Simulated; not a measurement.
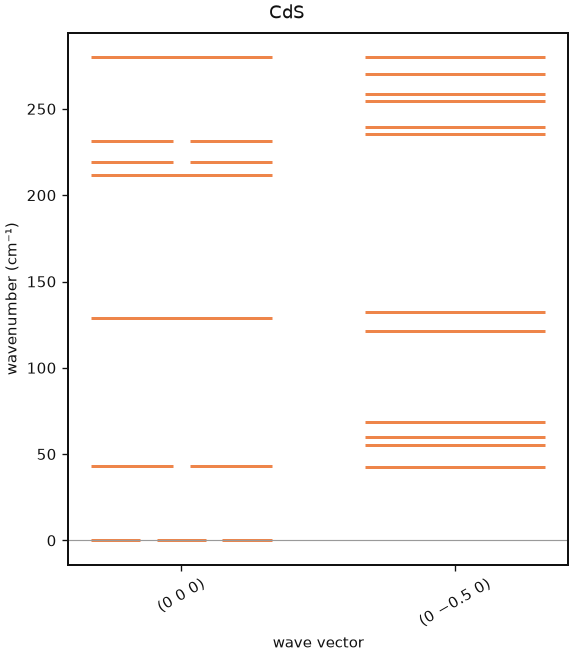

How it was computed, with an electronic-structure code: harmonic phonon frequencies at the irreducible points of a q mesh with atoms at rest in the given cell, q in fractions of the reciprocal cell vectors, no long-range term at q = 0, imaginary frequencies are negative, the first points where there are many; plane waves with PAW datasets. Level: PBE, no spin polarisation.

wave cutoff 420 eV; k mesh 12×12×4; occupations fixed; pressure 0 GPa; phonon method linear response; q mesh 2×2×1.

Starting cell:
```xyz
4
Lattice="4.1966 0.0000 0.0000 -2.0983 3.6343 0.0000 0.0000 0.0000 6.8283" Properties=species:S:1:pos:R:3 pbc="T T T"
Cd    0.0000    2.4229    0.0286
Cd    2.0983    1.2114    3.4427
S     0.0000    2.4229    2.6003
S     2.0983    1.2114    6.0144
```

Figure. Phonon frequencies at several wave vectors (in fractions of the reciprocal vectors of the given cell) for CdS, space group P6_3mc (No. 186). Imaginary frequencies are drawn as negative.

No frequency is imaginary, so the structure is stable to these displacements at the wave vectors computed. The highest mode among the wave vectors computed lies at 280.2 cm⁻¹, at (0 −0.5 0) (at the zone centre itself the field of polar modes is left out).

Limits of the calculation: response not fully shown to be converged on the k mesh.

Input file:
```
crystal:
  lattice:
    - [4.196568549, 0.0, 0.0]
    - [-2.0982842745, 3.6343349721, 0.0]
    - [0.0, 0.0, 6.8282833162]
  atoms:
    - { symbol: Cd, position: [0.3333333333, 0.6666666667, 0.0041860678] }
    - { symbol: Cd, position: [0.6666666667, 0.3333333333, 0.5041860678] }
    - { symbol: S, position: [0.3333333333, 0.6666666667, 0.3808139222] }
    - { symbol: S, position: [0.6666666667, 0.3333333333, 0.8808139222] }
basis:
  ecutwfc: 420
kpoints:
  mp_grid: { grid: [12, 12, 4] }
hamiltonian:
  xc: pbe
scf:
  occupations: { method: fixed }
output:
  eigenvalues: true
phonons:
  method: dfpt
  dielectric: true
  rigid_motions: translations
  eigenvectors: true
  qmesh: [2, 2, 1]
  temperatures: { t_max: 1000, t_step: 100 }
  qpath:
    path:
      - [[0.0, 0.0, 0.0], [0.5, 0.0, 0.0], [0.33333333, 0.33333333, 0.0], [0.0, 0.0, 0.0], [0.0, 0.0, 0.5], [0.5, 0.0, 0.5], [0.33333333, 0.33333333, 0.5], [0.0, 0.0, 0.5]]
      - [[0.5, 0.0, 0.5], [0.5, 0.0, 0.0]]
      - [[0.33333333, 0.33333333, 0.5], [0.33333333, 0.33333333, 0.0]]
    npoints: 8
```

Launched with:
```bash
dft run input.yaml --threads 1 --pin off --max-ram 2560MiB --backend cpu --events-out ev --progress --plain --runs-dir out
```

A run of the PBE phonon calculation behind this took 40 min of wall time on one thread of Intel Xeon at 2.5 GHz (Skylake/Cascade Lake), with a peak memory of 2 GiB. The host was shared with other jobs. The program was a development build.
